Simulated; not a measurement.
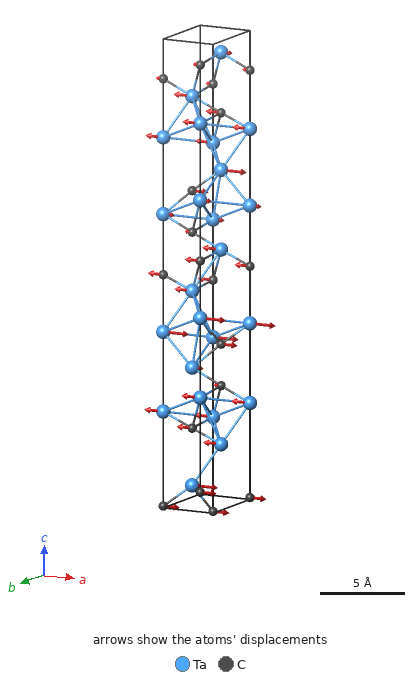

The lowest optical mode of crystalline Ta₄C₃, space group R3m (No. 160), at the zone centre. The red arrows are the displacements of the atoms (eigenvector over the root of the mass), of arbitrary overall length and sign. Style: ball-and-stick. Shown: the conventional cell (3 times the calculation's cell), from a free direction. Lengths and directions refer to the drawn axes.

The calculation used DFT PBEsol, scalar-relativistic, plane waves, PAW. (plane-wave cutoff 420 eV; k-point mesh 12 × 12 × 12; occupations gaussian; smearing width 0.15 eV; no spin polarisation)

Is the structure stable against all modes at this point?

Answer. Yes: this softest mode has a real frequency, and so have all others here. That speaks for this wave vector alone: the rest of the zone wasn't checked in this run. This is the E mode (doubly degenerate; one member of the set is drawn) at 71 cm⁻¹, the lowest optical level, infrared- and Raman-active by symmetry. All motion is along a; the kinetic energy is shared as Ta 97 %, C 3 %. The crystal is a metal, so free carriers screen the infrared response.

The PBEsol phonon run behind this took 7.4 min of wall time on 2 threads of Intel Xeon 6975P-C (Granite Rapids), with a peak memory of 1.7 GiB. The command was `dft run input.yaml --threads 2 --pin off --max-ram 5120MiB --backend cpu --events-out ev --progress --plain --runs-dir out`. The host was shared with other jobs. The program was a development build.
